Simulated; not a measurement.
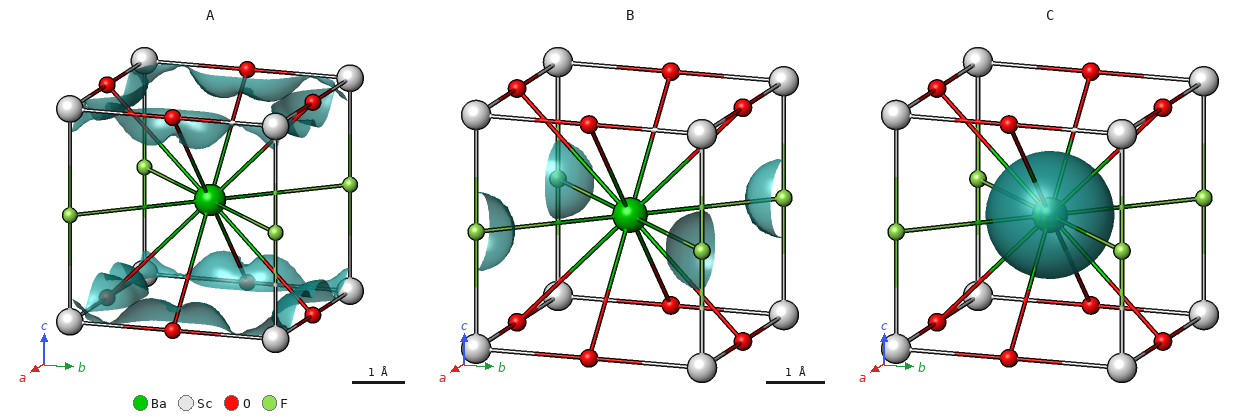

BaScO2F: densities of the states in three energy windows, as isosurfaces (each at a level of its own) in the conventional cell.

Space group P4/mmm. The cell comes from a database of computed structures, not from a measurement.

The calculation used DFT PBE, scalar-relativistic, plane waves, PAW.

Core electrons are frozen (PAW), so the fields are smoothed inside the atomic spheres.

### The windows, about the valence-band maximum, are −11.9 to −10.9 eV, −6.8 to −5.2 eV and −3.5 to −2.3 eV. Which panel shows which?

Panel A: −3.5 to −2.3 eV, the lower third of the upper valence band, mainly O 2p (75 %) and Sc 3d (15 %).
Panel B: −6.8 to −5.2 eV, a separate group of bands, mainly F 2p (90 %).
Panel C: −11.9 to −10.9 eV, a separate group of bands, mainly Ba 5p (95 %).
The characters are Löwdin shares on a minimal set of atomic orbitals.

Cost of the run: 5.8 s on 2 threads of Arm Neoverse N1, on a shared host, peak memory 0.41 GiB.
